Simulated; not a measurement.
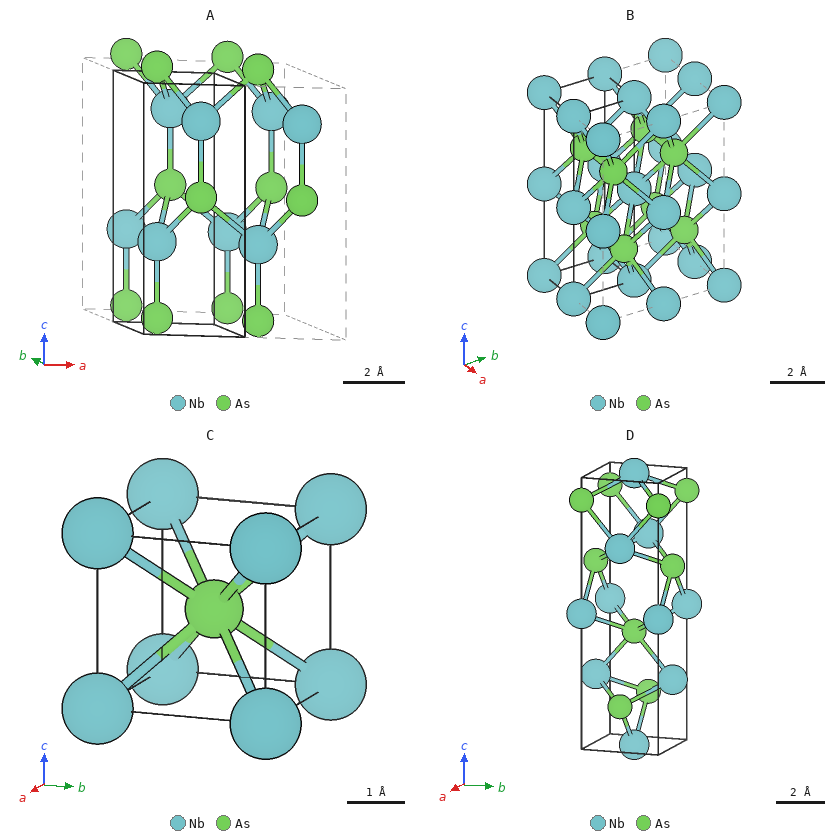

Four structures of NbAs, each relaxed to rest (conventional cells in solid outline, small ones repeated, each panel with its own scale). Method: DFT PBE, scalar-relativistic, plane waves, PAW, without spin polarisation.

Question: Name the structure in each panel.

Answer: A: 4 atoms a cell on a primitive hexagonal lattice, P6_3mc; B: nickel arsenide (NiAs) type, P6_3/mmc; C: caesium chloride (CsCl, B2) type, Pm-3m; D: 8 atoms a cell on a body-centred tetragonal lattice, I4_1md.

Question: Which of these is lowest in energy, and how far above it do the others lie?

Answer: D, then B (+59 meV/atom), C (+259 meV/atom) and A (+781 meV/atom), energies at zero smearing.

Question: Collect the results in a table.

Answer:
| panel | structure | E − E(lowest) (meV/atom) | volume (Å³/atom) | gap (eV) |
| --- | --- | --- | --- | --- |
| D | I4_1md | 0 | 17.7 | metal |
| B | P6_3/mmc | 59 | 17.7 | metal |
| C | Pm-3m | 259 | 16.7 | metal |
| A | P6_3mc | 781 | 21.0 | metal |

Some of these may be structure types tried for this composition rather than known phases, and the most stable form need not be among them. Gaps are taken on the k-mesh, the band path or extra points of each run.

Wall-clock times: PBE cell relaxation (3 runs, 2 to 4 atoms), 26 s to 4.9 min each; PBE single point (4 atoms), 2 min. They ran on one thread of Arm Neoverse V2 or Intel Xeon 6975P-C (Granite Rapids). Each time covers all that its run computed. The hosts were shared, and the program was a development build.
